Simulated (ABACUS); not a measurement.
## Hf: band-structure run

System: Hf (2 atoms in the cell).
Method: Kohn-Sham DFT of a periodic cell, PBE, PseudoDojo NC SR 0.5 PBE standard, no spin polarisation (ABACUS 3.10.1).

The structure derives from an entry of the Crystallography Open Database. It belongs to a series of runs on one base structure; here: bands on the converged density.

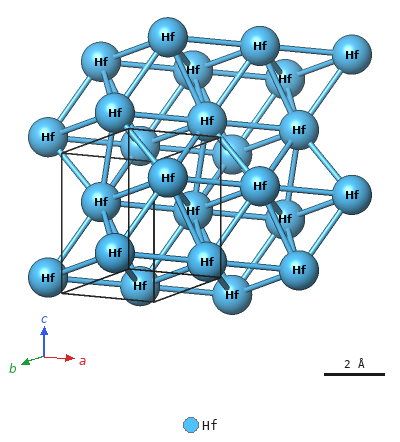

**Figure 1.** The structure (ball-and-stick view of the cell of the calculation, repeated 3 × 2 × 2, seen at an oblique angle). Near neighbours in the crystal (not all of them lie inside the picture): Hf has 12 Hf at 3.13 to 3.20 Å.

**Key numbers**

```json
{"quantity": "outcome", "value": "converged"}
{"quantity": "space group (tolerance 0.01 Å)", "value": "P6₃/mmc (194)"}
{"quantity": "electrons treated", "value": "24"}
{"quantity": "Fermi energy of the self-consistent step", "value": "14.649 eV"}
{"quantity": "hardware", "value": "4 threads of Intel Xeon (Granite Rapids), 16 GiB of memory available, shared host"}
{"quantity": "wall time", "value": "1.1 s (CPU time 3.8 s)"}
{"quantity": "peak memory", "value": "0.36 GiB"}
```

**Notes**

Points of doubt noted for this run: home made orbitals. Spin–orbit coupling is left out, which matters for Hf.

**Input**
```
INPUT_PARAMETERS
suffix              Hf
calculation         nscf
basis_type          lcao
pseudo_dir          ./
orbital_dir         ./
symmetry            -1
dft_functional      pbe
ecutwfc             100.0
pseudo_rcut         10
nspin               1
nbands              22
ks_solver           genelpa
smearing_method     fd
smearing_sigma      0.00367493
scf_thr             1e-07
scf_nmax            100
mixing_type         broyden
mixing_beta         0.7
init_chg            file
out_band            1
```

**File STRU**
```
ATOMIC_SPECIES
Hf 178.4900 Hf.upf

NUMERICAL_ORBITAL
Hf_confined-atom_8au_3s2p2d1f.orb

LATTICE_CONSTANT
1.8897261246

LATTICE_VECTORS
3.1967000000 0.0000000000 0.0000000000
-1.5983500000 2.7684234083 0.0000000000
0.0000000000 0.0000000000 5.0578000000

ATOMIC_POSITIONS
Direct

Hf
0.0
2
0.6666666667 0.3333333333 0.7500000000 1 1 1
0.3333333333 0.6666666667 0.2500000000 1 1 1
```

**File KPT**
```
K_POINTS
12
Line
0.00000000 0.00000000 0.00000000 10 // G
0.50000000 0.00000000 0.00000000 10 // M
0.33333333 0.33333333 0.00000000 10 // K
0.00000000 0.00000000 0.00000000 10 // G
0.00000000 0.00000000 0.50000000 10 // A
0.50000000 0.00000000 0.50000000 10 // L
0.33333333 0.33333333 0.50000000 10 // H
0.00000000 0.00000000 0.50000000 1 // A
0.50000000 0.00000000 0.50000000 10 // L
0.50000000 0.00000000 0.00000000 1 // M
0.33333333 0.33333333 0.00000000 10 // K
0.33333333 0.33333333 0.50000000 1 // H
```

Run as:
```bash
OMP_NUM_THREADS=1 mpirun -np 4 abacus > log
```

**What the program printed**
```
ABACUS v3.10.1

               Atomic-orbital Based Ab-initio Computation at UStc

 ------------------------------------------------------------------------------------

 READING GENERAL INFORMATION
                           global_out_dir = OUT.Hf/
                           global_in_card = INPUT
                               pseudo_dir = ./
                              orbital_dir = ./
                                    DSIZE = 4
                                    GSIZE = 1

 READING UNITCELL INFORMATION
                                    ntype = 1
                  lattice constant (Bohr) = 1.88973
              lattice constant (Angstrom) = 1

 READING ATOM TYPE 1
                               atom label = Hf
                      L=0, number of zeta = 3
                      L=1, number of zeta = 2
                      L=2, number of zeta = 2
                      L=3, number of zeta = 1
             number of atom for this type = 2

                        TOTAL ATOM NUMBER = 2
DIRECT COORDINATES
    atom                   x                   y                   z     mag                  vx                  vy                  vz
taud_Hf1            0.6666666667        0.3333333333        0.7500000000  0.0000        0.0000000000        0.0000000000        0.0000000000
taud_Hf2            0.3333333333        0.6666666667        0.2500000000  0.0000        0.0000000000        0.0000000000        0.0000000000

                          Volume (Bohr^3) = 302.06
                             Volume (A^3) = 44.7606

 Lattice vectors: (Cartesian coordinate: in unit of a_0)
              +3.1967                  +0                  +0
             -1.59835            +2.76842                  +0
                   +0                  +0             +5.0578
 Reciprocal vectors: (Cartesian coordinate: in unit of 2 pi/a_0)
            +0.312823           +0.180608                  -0
                   -0           +0.361216                  -0
                   +0                  -0           +0.197714
 The esolver type has been set to : ksdft_lcao

                PAO radial cut off (Bohr) = 10

 Read in pseudopotential file is Hf.upf
                     pseudopotential type = NC
          exchange-correlation functional = PBE
                 nonlocal core correction = 1
                        valence electrons = 12
                                     lmax = 3
                           number of zeta = 4
                     number of projectors = 8
                           L of projector = 0
                           L of projector = 0
                           L of projector = 1
                           L of projector = 1
                           L of projector = 2
                           L of projector = 2
                           L of projector = 3
                           L of projector = 3
     initial pseudo atomic orbital number = 20

 SETUP THE ELECTRONS NUMBER
            electron number of element Hf = 12
      total electron number of element Hf = 24
            AUTOSET number of electrons:  = 24
                           occupied bands = 12
                                   NLOCAL = 52
                                   NBANDS = 22
                                   NBANDS = 22
                                   NLOCAL = 52

%%%%%%%%%%%%%%%%%%%%%%%%%%%%%%%%%%%%%%%%%%%%%%%%%%%%%%%%%%%%%%%%%%%%%%%%%%%%%%%%%%%%%%%%%%%%%%%%%%%%%%%%%%
 Warning: the number of valence electrons in pseudopotential > 4 for Hf: [Xe] 4f14 5d2 6s2
 Pseudopotentials with additional electrons can yield (more) accurate outcomes, but may be less efficient.
 If you're confident that your chosen pseudopotential is appropriate, you can safely ignore this warning.
%%%%%%%%%%%%%%%%%%%%%%%%%%%%%%%%%%%%%%%%%%%%%%%%%%%%%%%%%%%%%%%%%%%%%%%%%%%%%%%%%%%%%%%%%%%%%%%%%%%%%%%%%%

 SETUP THE PLANE WAVE BASIS
 energy cutoff for charge/potential (unit:Ry) = 400
            fft grid for charge/potential = [ 40, 40, 64 ]
                        fft grid division = [ 5, 5, 4 ]
        big fft grid for charge/potential = [ 8, 8, 16 ]
                                     nbxx = 256
                                     nrxx = 25600

 SETUP PLANE WAVES FOR CHARGE/POTENTIAL
                    number of plane waves = 40747
                         number of sticks = 1015

 PARALLEL PW FOR CHARGE/POTENTIAL
     PROC   COLUMNS(POT)             PW
        1            254          10188
        2            254          10186
        3            254          10188
        4            253          10185
 --------------- sum -------------------
        4           1015          40747
                            number of |g| = 1787
                                  max |g| = 36.1813
                                  min |g| = 0.130477

----------- Double Check Mixing Parameters Begin ------------
mixing_type: broyden
mixing_beta: 0.7
mixing_gg0: 1
mixing_gg0_min: 0.1
mixing_ndim: 8
----------- Double Check Mixing Parameters End ------------

 SETUP K-POINTS
                                    nspin = 1
                                   nkstot = 93
K-POINTS DIRECT COORDINATES
 KPOINTS    DIRECT_X    DIRECT_Y    DIRECT_Z  WEIGHT
       1  0.00000000  0.00000000  0.00000000  1.0000
       2  0.05000000  0.00000000  0.00000000  1.0000
       3  0.10000000  0.00000000  0.00000000  1.0000
       4  0.15000000  0.00000000  0.00000000  1.0000
       5  0.20000000  0.00000000  0.00000000  1.0000
       6  0.25000000  0.00000000  0.00000000  1.0000
       7  0.30000000  0.00000000  0.00000000  1.0000
       8  0.35000000  0.00000000  0.00000000  1.0000
       9  0.40000000  0.00000000  0.00000000  1.0000
      10  0.45000000  0.00000000  0.00000000  1.0000
      11  0.50000000  0.00000000  0.00000000  1.0000
      12  0.48333333  0.03333333  0.00000000  1.0000
      13  0.46666667  0.06666667  0.00000000  1.0000
      14  0.45000000  0.10000000  0.00000000  1.0000
      15  0.43333333  0.13333333  0.00000000  1.0000
      16  0.41666666  0.16666666  0.00000000  1.0000
      17  0.40000000  0.20000000  0.00000000  1.0000
      18  0.38333333  0.23333333  0.00000000  1.0000
      19  0.36666666  0.26666666  0.00000000  1.0000
      20  0.35000000  0.30000000  0.00000000  1.0000
      21  0.33333333  0.33333333  0.00000000  1.0000
      22  0.30000000  0.30000000  0.00000000  1.0000
      23  0.26666666  0.26666666  0.00000000  1.0000
      24  0.23333333  0.23333333  0.00000000  1.0000
      25  0.20000000  0.20000000  0.00000000  1.0000
      26  0.16666666  0.16666666  0.00000000  1.0000
      27  0.13333333  0.13333333  0.00000000  1.0000
      28  0.10000000  0.10000000  0.00000000  1.0000
      29  0.06666667  0.06666667  0.00000000  1.0000
      30  0.03333333  0.03333333  0.00000000  1.0000
[... 63 further k points ...]

           k-point number in this process = 93
       minimum distributed K point number = 93

[... K-POINTS CARTESIAN COORDINATES: 93 rows ...]

[... K-POINTS DIRECT COORDINATES: 93 rows ...]

 SETUP PLANE WAVES FOR WAVE FUNCTIONS
     energy cutoff for wavefunc (unit:Ry) = 100
              fft grid for wave functions = [ 40, 40, 64 ]
                    number of plane waves = 6399
                         number of sticks = 295

 PARALLEL PW FOR WAVE FUNCTIONS
     PROC   COLUMNS(POT)             PW
        1             74           1602
        2             73           1597
        3             74           1600
        4             74           1600
 --------------- sum -------------------
        4            295           6399

 SET NONLOCAL PSEUDOPOTENTIAL PROJECTORS
 max number of nonlocal projetors among all species is 8

 -------------------------------------------
 NONSELF-CONSISTENT
 -------------------------------------------

 SETUP SEARCHING RADIUS FOR PROGRAM TO SEARCH ADJACENT ATOMS
                  longest orb rcut (Bohr) = 8
   longest nonlocal projector rcut (Bohr) = 2.46
                     search radius (Bohr) = 20.9
              searching radius is (Bohr)) = 20.9
         searching radius unit is (Bohr)) = 1.89
                         PeriodicBoundary = 1
                        Radius(unit:lat0) = 11.1
                                   glayer = [ 5, 5, 4 ]
                             glayer_minus = [ 4, 4, 3 ]

Find the coordinate range of the input atom(unit:lat0).
                                  min_tau = [ -19.2, -10.2, -13.9 ]
                                  max_tau = [ 20.8, 12.9, 19 ]
                                BoxNumber = [ 9, 9, 7 ]

 SETUP EXTENDED REAL SPACE GRID FOR GRID INTEGRATION
                          real space grid = [ 40, 40, 64 ]
                 big cell numbers in grid = [ 8, 8, 16 ]
             meshcell numbers in big cell = [ 5, 5, 4 ]
                        extended fft grid = [ 13, 13, 14 ]
                dimension of extened grid = [ 35, 35, 45 ]
                            UnitCellTotal = 75
              Atom number in sub-FFT-grid = 2
    Local orbitals number in sub-FFT-grid = 52
                                ParaV.nnr = 64558
                                 init_chg = file
 try to read charge from file
 Read in the charge density: OUT.Hf//Hf-CHARGE-DENSITY.restart

 LCAO ALGORITHM --------------- ION=   1  ELEC=   1--------------------------------
[... levels at 93 k points of this process ...]

 Density error is 0.00000000000
----------------------------------------------------------
     Energy           Rydberg                 eV
----------------------------------------------------------
 E_KohnSham     -225.6537719266      -3070.1770733948
 E_KS(sigma->0) -225.6530806136      -3070.1676675984
 E_Harris       -225.6537719266      -3070.1770733948
 E_band         -20.6394471598       -280.8140849427
 E_one_elec     -40.7813380489       -554.8585695299
 E_Hartree      28.3001312112        385.0430386203
 E_xc           -57.0018160414       -775.5494945108
 E_Ewald        -156.1693664214      -2124.7932363815
 E_entropy(-TS) -0.0013826261        -0.0188115927
 E_descf        0.0000000000         0.0000000000
 E_exx          0.0000000000         0.0000000000
 E_Fermi        1.0822763348         14.7251249638
----------------------------------------------------------

 charge density convergence is achieved
 final etot is -3070.1770734 eV
 EFERMI = 14.725124964 eV

 STATE ENERGY(eV) AND OCCUPATIONS    NSPIN == 1
 1/93 kpoint (Cartesian) = 0.0000 0.0000 0.0000 (1287 pws)
       1       -47.3376      0.0215054
       2       -47.2667      0.0215054
       3       -16.4533      0.0215054
       4       -15.6987      0.0215054
       5       -15.6987      0.0215054
       6       -15.5869      0.0215054
       7       -15.5710      0.0215054
       8       -15.5710      0.0215054
       9        7.24681      0.0215054
      10        10.9142      0.0215054
      11        15.2627    4.60143e-07
      12        15.8212    6.48581e-12
      13        15.8212    6.48581e-12
      14        16.0976    2.57760e-14
      15        16.6556    3.66870e-19
      16        16.6556    3.66870e-19
      17        17.2687    1.73416e-24
      18        17.2687    1.73416e-24
      19        19.9640    6.73060e-48
      20        19.9640    6.73060e-48
      21        23.5166    9.34179e-79
      22        25.8447        0.00000

 2/93 kpoint (Cartesian) = 0.015641 0.0090304 0.0000 (1289 pws)
       1       -47.3364      0.0215054
       2       -47.2663      0.0215054
       3       -16.4468      0.0215054
       4       -15.7126      0.0215054
       5       -15.7034      0.0215054
       6       -15.5899      0.0215054
       7       -15.5858      0.0215054
       8       -15.5729      0.0215054
       9        7.32263      0.0215054
      10        10.9898      0.0215054
      11        15.1558    3.90427e-06
      12        15.5775    8.48554e-10
      13        15.8923    1.56630e-12
      14        16.2936    5.12076e-16
      15        16.5690    2.07598e-18
      16        16.7211    9.90520e-20
      17        17.1601    1.52148e-23
      18        17.1935    7.81370e-24
      19        20.0255    1.96992e-48
      20        20.1713    1.06517e-49
      21        23.5445    5.34645e-79
      22        26.0383        0.00000

 3/93 kpoint (Cartesian) = 0.031282 0.018061 0.0000 (1291 pws)
       1       -47.3327      0.0215054
       2       -47.2649      0.0215054
       3       -16.4277      0.0215054
       4       -15.7531      0.0215054
       5       -15.7169      0.0215054
       6       -15.6281      0.0215054
       7       -15.5989      0.0215054
       8       -15.5784      0.0215054
       9        7.54629      0.0215054
      10        11.2088      0.0215054
      11        14.8706     0.00111206
      12        15.1844    2.20260e-06
      13        16.1042    2.26136e-14
      14        16.3138    3.41846e-16
      15        16.5944    1.24911e-18
      16        16.9132    2.12237e-21
      17        16.9170    1.96907e-21
      18        16.9946    4.17407e-22
      19        20.1830    8.43544e-50
      20        20.6948    3.02147e-54
      21        23.5882    2.23168e-79
      22        26.5862        0.00000

 4/93 kpoint (Cartesian) = 0.046923 0.027091 0.0000 (1288 pws)
       1       -47.3269      0.0215054
       2       -47.2628      0.0215054
       3       -16.3967      0.0215054
       4       -15.8162      0.0215054
       5       -15.7374      0.0215054
       6       -15.6929      0.0215054
       7       -15.6138      0.0215054
       8       -15.5874      0.0215054
       9        7.90634      0.0215054
      10        11.5439      0.0215054
      11        14.4698      0.0213759
      12        14.7598     0.00716447
      13        15.9940    2.04739e-13
      14        16.4532    2.10120e-17
      15        16.6312    5.97745e-19
      16        16.7263    8.92944e-20
      17        16.9146    2.06439e-21
      18        17.2407    3.03987e-24
      19        20.3832    1.53810e-51
      20        21.3873    2.92231e-60
      21        23.5664    3.45102e-79
      22        27.3761        0.00000

 5/93 kpoint (Cartesian) = 0.062565 0.036122 0.0000 (1296 pws)
       1       -47.3194      0.0215054
       2       -47.2604      0.0215054
       3       -16.3556      0.0215054
       4       -15.8957      0.0215054
       5       -15.7725      0.0215054
       6       -15.7625      0.0215054
       7       -15.6347      0.0215054
       8       -15.5993      0.0215054
       9        8.38255      0.0215054
      10        11.9352      0.0215054
      11        14.0209      0.0215054
      12        14.3684      0.0214883
      13        15.6700    1.33534e-10
      14        16.3584    1.40125e-16
      15        16.4360    2.96687e-17
      16        16.9329    1.43178e-21
      17        17.2983    9.60667e-25
      18        17.6841    4.28010e-28
      19        20.5818    2.89669e-53
      20        22.1552    6.24691e-67
      21        23.4273    5.58229e-78
      22        27.8792        0.00000

 6/93 kpoint (Cartesian) = 0.078206 0.045152 0.0000 (1296 pws)
       1       -47.3108      0.0215054
       2       -47.2580      0.0215054
       3       -16.3063      0.0215054
       4       -15.9838      0.0215054
       5       -15.8583      0.0215054
       6       -15.7897      0.0215054
       7       -15.6615      0.0215054
       8       -15.6130      0.0215054
       9        8.94428      0.0215054
      10        12.2638      0.0215054
      11        13.5779      0.0215054
      12        14.0886      0.0215053
      13        15.4407    1.31040e-08
      14        16.1112    1.96312e-14
      15        16.1559    8.02857e-15
      16        17.5320    8.96698e-27
      17        17.7594    9.49524e-29
      18        18.2299    7.76802e-33
      19        20.7533    9.38815e-55
      20        22.9400    9.53515e-74
      21        23.1812    7.65340e-76
      22        27.1603        0.00000

[... levels at 87 further k points ...]

 --------------------------------------------
 !FINAL_ETOT_IS -3070.177073394754 eV
 --------------------------------------------

 Output bands in file: OUT.Hf/BANDS_1.dat
```

**Standard output**
```
ABACUS v3.10.1

               Atomic-orbital Based Ab-initio Computation at UStc

%%%%%%%%%%%%%%%%%%%%%%%%%%%%%%%%%%%%%%%%%%%%%%%%%%%%%%%%%%%%%%%%%%%%%%%%%%%%%%%%%%%%%%%%%%%%%%%%%%%%%%%%%
 Warning: the number of valence electrons in pseudopotential > 4 for Hf: [Xe] 4f14 5d2 6s2
 Pseudopotentials with additional electrons can yield (more) accurate outcomes, but may be less efficient.
 If you're confident that your chosen pseudopotential is appropriate, you can safely ignore this warning.
%%%%%%%%%%%%%%%%%%%%%%%%%%%%%%%%%%%%%%%%%%%%%%%%%%%%%%%%%%%%%%%%%%%%%%%%%%%%%%%%%%%%%%%%%%%%%%%%%%%%%%%%%

 UNIFORM GRID DIM        : 40 * 40 * 64
 UNIFORM GRID DIM(BIG)   : 8 * 8 * 16
 ---------------------------------------------------------
 ---------------------------------------------------------
 SPIN    KPOINTS         PROCESSORS  THREADS     NBASE
 1       93              4           4           52
 ---------------------------------------------------------
 Use Systematically Improvable Atomic bases
 ---------------------------------------------------------
 ELEMENT ORBITALS        NBASE       NATOM       XC
 Hf      3s2p2d1f-8au    26          2
 ---------------------------------------------------------
 Initial plane wave basis and FFT box
 ---------------------------------------------------------
 -------------------------------------------
 NONSELF-CONSISTENT :
 -------------------------------------------
 START CHARGE      : file
 ITER       ETOT/eV          EDIFF/eV         DRHO     TIME/s
 GE1     -3.07017707e+03   0.00000000e+00   0.0000e+00   0.58
```
